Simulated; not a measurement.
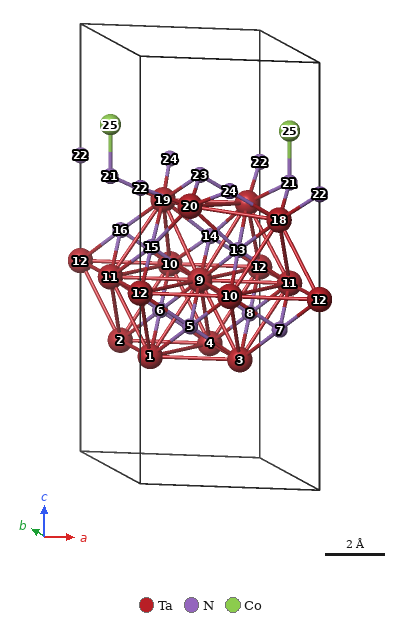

Fig. 1: The structure as given in the input (ball-and-stick view of the cell of the calculation, with the vacuum cut short, seen slightly off an axis; atoms are numbered from 1 in the order of the input). An atom can appear more than once, as a periodic image.

**Single-point calculation of Ta$_{12}$CoN$_{12}$ (part 1 of 4)**

- system: Ta$_{12}$CoN$_{12}$ (slab, 25 atoms in the cell)
- method: DFT, PBE, dispersion d3bj, plane waves, PAW, spin-polarised

The structure derives from an entry of the Crystallography Open Database. Figures and captions count atoms from 1; the log counts them from 0 in places.

**Input**
```yaml
crystal:
  lattice:
    - [6.2014901195, 0.0, 0.0]
    - [-3.1007450597, 5.3706479848, 0.0]
    - [0.0, 0.0, 25.329369349]
  atoms:
    - { symbol: Ta, position: [0.1666666667, 0.3333333333, 0.3355788248] }
    - { symbol: Ta, position: [0.1666666667, 0.8333333333, 0.3355788248] }
    - { symbol: Ta, position: [0.6666666667, 0.3333333333, 0.3355788248] }
    - { symbol: Ta, position: [0.6666666667, 0.8333333333, 0.3355788248] }
    - { symbol: "N", position: [0.3333333333, 0.1666666667, 0.3855553502] }
    - { symbol: "N", position: [0.3333333333, 0.6666666667, 0.3855553502] }
    - { symbol: "N", position: [0.8333333333, 0.1666666667, 0.3855553502] }
    - { symbol: "N", position: [0.8333333333, 0.6666666667, 0.3855553502] }
    - { symbol: Ta, position: [0.5, 0.5, 0.4355318756] }
    - { symbol: Ta, position: [0.5, 0.0, 0.4355318756] }
    - { symbol: Ta, position: [0.0, 0.5, 0.4355318756] }
    - { symbol: Ta, position: [0.0, 0.0, 0.4355318756] }
    - { symbol: "N", position: [0.655868254, 0.327934127, 0.4855575438] }
    - { symbol: "N", position: [0.6666666667, 0.8333333333, 0.4821560873] }
    - { symbol: "N", position: [0.172065873, 0.327934127, 0.4855575438] }
    - { symbol: "N", position: [0.172065873, 0.844131746, 0.4855575438] }
    - { symbol: Ta, position: [0.8234274843, 0.6765725157, 0.5361081193] }
    - { symbol: Ta, position: [0.8234274843, 0.1468549686, 0.5361081193] }
    - { symbol: Ta, position: [0.3531450314, 0.6765725157, 0.5361081193] }
    - { symbol: Ta, position: [0.3333333333, 0.1666666667, 0.5498546542] }
    - { symbol: "N", position: [0.0, 0.5, 0.5733498851] }
    - { symbol: "N", position: [0.0016973386, 0.0008486693, 0.5793330504] }
    - { symbol: "N", position: [0.4991513307, 0.4983026614, 0.5793330504] }
    - { symbol: "N", position: [0.4991513307, 0.0008486693, 0.5793330504] }
    - { symbol: Co, position: [0.0, 0.5, 0.6437355457], spin: 3.0 }
basis:
  ecutwfc: 420
kpoints:
  mp_grid: { grid: [3, 3, 1] }
hamiltonian:
  xc: pbe
  dispersion: d3bj
scf:
  occupations: { method: tetrahedron_uncorrected }
output:
  forces: true
  eigenvalues: true
magnetization:
  spin_polarized: true
efield:
  axis: 3
  dipole_correction: true
  ramp_width: 0.04
```

Machine: 4 threads of Intel Xeon (Sapphire Rapids), 32 GiB of memory available, shared host.

Command:
```bash
dft run input.yaml --threads 4 --pin off --max-ram 10240MiB --backend cpu --events-out ev --progress --plain --runs-dir out
```

**Log**
```
band count auto-derived: 147 (N_el = 233.0; filled up to band 117; 143 by the electrons, moments and atoms)
Engine: dft, x86_64-unknown-linux-gnu
Pseudopotentials: kind: paw
Pseudopotential: Ta, paw, valence charge 13, recommended cutoff 420 eV (normal), Ta.paw
Pseudopotential: N, paw, valence charge 5, recommended cutoff 420 eV (normal), N.paw
Pseudopotential: Co, paw, valence charge 17, recommended cutoff 420 eV (normal), Co.paw
Functional definition: PBE
  parameter kappa = 0.804
  parameter beta = 0.06672455060314922
  exchange = pbe_x(kappa = kappa, mu = beta*pi^2/3)
  correlation = pbe_c(beta = beta)
Crystal: 25 atoms, lattice volume = 843.620 Å³
Basis set: ecut = 420 eV, 16519 PW (Γ), exchange–correlation on 90×90×360 points (8 copies of the dense FFT grid, shifted against one another)
Bands: 147, of which v1, the nominal top of the filled ones, is band 117 counted from 1 (116 counted from 0)
Symmetry: 6 space group operations
k-points: 3 of 9 (time reversal used)
Non-local potential: Ta, projectors of the file, l = 0: 3, l = 1: 2, l = 2: 2, l = 3: 1
Non-local potential: N, projectors of the file, l = 0: 2, l = 1: 2, l = 2: 1
Non-local potential: Co, projectors of the file, l = 0: 3, l = 1: 2, l = 2: 3, l = 3: 1
PAW form: soft (Blöchl's): semilocal exchange-correlation on the pseudo side does not see the compensation charge
PAW one-centre angular grid: Ta, 590 points (default); XC on 64 Gauss nodes
PAW one-centre angular grid: N, 110 points (default); XC on 64 Gauss nodes
PAW one-centre angular grid: Co, 590 points (default); XC on 64 Gauss nodes
Initial density: superposition of atomic densities (neutral atoms: chi_scale 0, normalization atom)
Starting moments: Σ|m| = 3 μB on 1 of 25 sites
Initial wavefunctions: pseudopotential atomic-orbital guess
Functional: x = pbe(κ = 0.804, μ = 0.2195149727645171), c = pbe(β = 0.06672455060314922)
```

The run behind this (25 atoms in its input) took 62 s (wall time) on 4 threads of Intel Xeon Platinum 8488C (Sapphire Rapids). The machine was shared with other jobs. The program was a development build.
